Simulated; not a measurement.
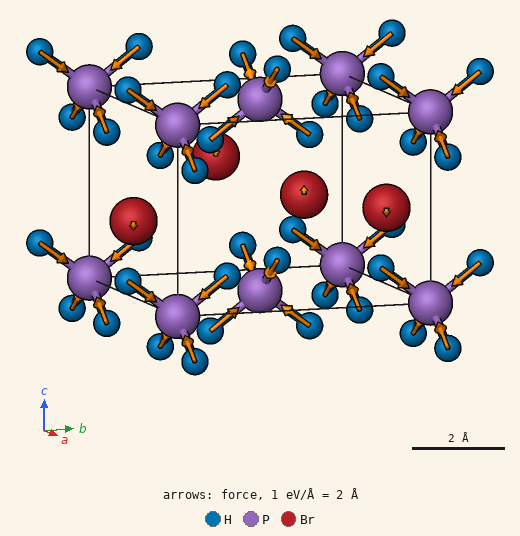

Starting geometry of crystalline PH4Br (built on the database structure type) with the computed forces as orange arrows. A ball-and-stick model of the cell of the calculation, seen slightly off an axis.

Level of theory: DFT, r2SCAN+rVV10, plane waves, PAW. Set-up: plane-wave cutoff 500 eV; k-point mesh 4 × 4 × 6; occupations fermi dirac; smearing width 0.03 eV; no spin polarisation; cell and atoms relaxed; force threshold 0.01 eV/Å; at most 120 steps.

**What follows when this structure is relaxed?**

It isn't relaxed: the largest force vector, on H atoms, is 0.43 eV/Å. The atoms end up moving mostly along the starting forces (cosine between the two patterns 0.86). The largest moves relative to the cell, 0.054 Å, are those of Br atoms. Largest moves by element: Br 0.054 Å, H 0.042 Å. P stays in place. The volume changes by +3.6 %, with a = b 5.885 → 5.922 Å (+0.6 %), c 4.250 → 4.348 Å (+2.3 %). Near-neighbour distances that change, for instance: H–P 1.428 → 1.405 Å. The space group stays P4/nmm (No. 129). After 5 accepted moves (6 points after the start) the energy has fallen by 5.2 meV per atom. Largest force component: 0.34 eV/Å at the start, 0.0017 eV/Å at the end. Pressure: −0.74 GPa at the start and 0.00 GPa at the end. At 1 point the geometry stayed and the basis and grid were re-selected for the new cell (energy shift of 0.1 meV per atom at most each time). Cost: 68 s on 1 × NVIDIA H100 80GB HBM3 with 2 threads of AMD EPYC 7R13 Processor (Zen 3), with other jobs on the host, peak memory 1.3 GiB.
